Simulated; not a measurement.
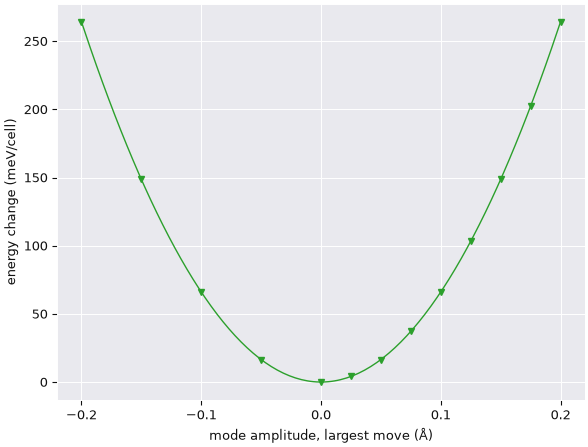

The picture above shows the energy change against mode amplitude for AlNi, space group P4/mmm (No. 123).

Starting cell:
```xyz
2
Lattice="2.0213 -2.0213 0.0000 2.0213 2.0213 0.0000 0.0000 0.0000 2.8694" Properties=species:S:1:pos:R:3 pbc="T T T"
Al    0.0000    0.0000    0.0000
Ni    2.0213    0.0000    1.4347
```

Displacement pattern for amplitude 1 (x, y, z for each atom, in the order of the cell):
```csv
atom,x,y,z
Al1,0.71,0.71,0.00
Ni2,-0.33,-0.33,0.00
```

Method: a normal mode of the cell frozen into a crystal at growing amplitude, by plane-wave density functional theory with PAW datasets, free energies less that of the undisturbed cell, pressure positive in compression; scalar-relativistic. Level: PBEsol, no spin polarisation.

```
       setting                   value
   wave cutoff                  420 eV
        k mesh                20×20×20
   occupations                Gaussian
smearing width                 0.15 eV
       k shift  (0, 0, 0) (mesh steps)
         start                 relaxed
```

The points at mode amplitude −0.15, −0.05, 0.1 and 0.2 follow from computed ones by symmetry.

From this curve and the settings, what does the calculation give for the force along the mode and pressure at the same points?

The force along the mode falls from 2.64 eV/Å at mode amplitude −0.200 Å to −2.64 eV/Å at 0.200 Å, and changes sign near 0.000 Å. The pressure goes from 5.807 GPa at mode amplitude −0.200 Å to 5.807 GPa at 0.200 Å, not monotonically, with a low of 0.017 GPa at 0.000 Å.

| mode amplitude, largest move (Å) | force along the mode (eV/Å) | pressure (GPa) |
| --- | --- | --- |
| −0.200 | 2.64 | 5.807 |
| −0.150 | 1.98 | 3.309 |
| −0.100 | 1.32 | 1.491 |
| −0.050 | 0.66 | 0.387 |
| 0.000 | 0.00 | 0.017 |
| 0.025 | −0.33 | 0.110 |
| 0.050 | −0.66 | 0.387 |
| 0.075 | −0.99 | 0.848 |
| 0.100 | −1.32 | 1.491 |
| 0.125 | −1.65 | 2.312 |
| 0.150 | −1.98 | 3.309 |
| 0.175 | −2.31 | 4.476 |
| 0.200 | −2.64 | 5.807 |

Keep in mind: no spin polarisation, a magnetic state may lie lower.

Cost: 9 of the runs behind this (PBEsol single point; inputs of 2 atoms) took 9.7 to 35 s of wall time each (median 24 s), on 1 to 2 threads of Arm Neoverse V2 or Intel Xeon 6975P-C (Granite Rapids). Launch command of the longest: `dft run input.yaml --threads 2 --pin off --max-ram 5120MiB --backend cpu --events-out ev --progress --plain --runs-dir out`. The hosts were shared, and the program was a development build.
